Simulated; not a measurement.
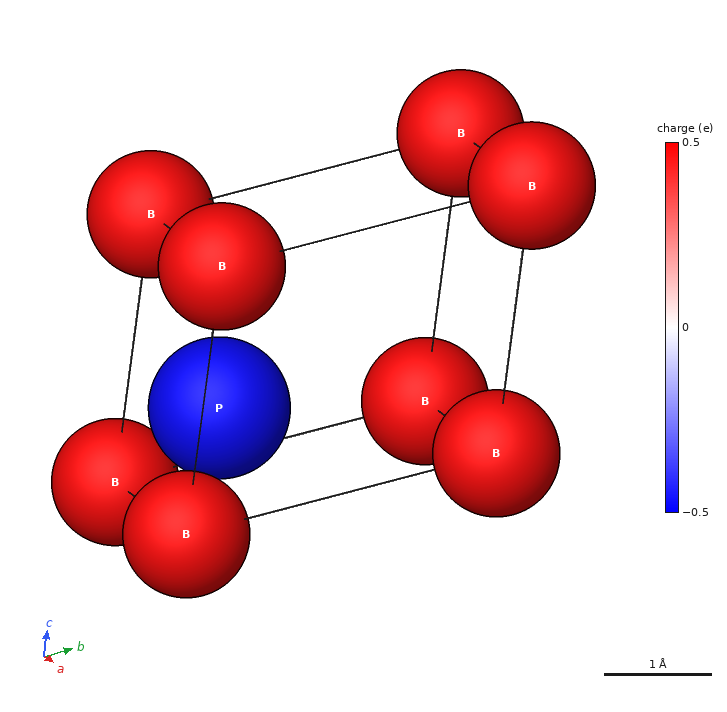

We look at a spheres-only model of the crystal slightly off an axis. Thin lines show the simulation cell, with boundary atoms drawn in all their periodic places. The atoms of this BP cell are coloured by their Bader charge.

Calculation details: DFT PBE, scalar-relativistic, plane waves, PAW; plane-wave cutoff 420 eV, k-points on a 10×10×10 grid, Gaussian smearing of 0.02 eV, no spin polarisation.

**Interpret the colouring.**

Most positive: B; most negative: P. Charges: about B +0.5 e; P -0.5 e.

Starting structure: a structure as deposited in the Crystallography Open Database. Earlier steps of the study, as a rule a relaxation of our own, may have changed the cell and positions, so they can lie some per cent off the listed ones. The program was used for an electronic-structure calculation on it.

Cost: a run of the PBE single point behind this (2 atoms in its input) took 23 s of wall time on one thread of Arm Neoverse V1. The host was shared, and the program was a development build.
